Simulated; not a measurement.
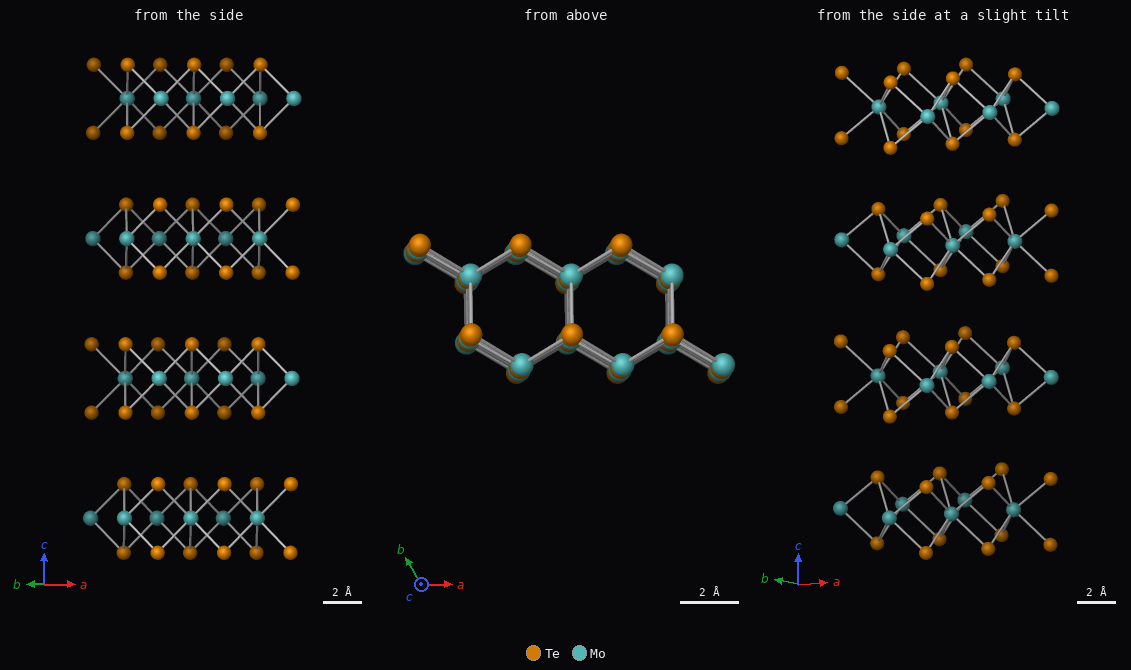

A ball-and-stick picture of a periodic slab, seen from the side, from above and from the side at a slight tilt. The surface normal points up in side views; the vacuum is left out. 3×2 cells are drawn in the plane, with atoms at the edges repeated.

The cell holds 8 Te, 4 Mo.

Q: With which atoms do the two faces end?

A: The top face ends in Te, the bottom face in Te. The two faces are alike.

Q: How thick is it?

A: About 26 Å from the lowest to the highest atom.

Q: What layers make up the slab, from top to bottom?

A: Twelve planes: Te / Mo / Te / Te / Mo / Te / Te / Mo / Te / Te / Mo / Te.

The model was built from a structure listed in the Materials Project. The cell was then strained or its atoms displaced on purpose. It was run through an electronic-structure code as a DFT input.

The r2SCAN single point behind this (12 atoms in its input) needed 1.8 min of wall time on 2 threads of AMD EPYC 9R45 (Zen 5), with a peak memory of 3.5 GiB. The host was shared, so the time is rough. The program was a development build.
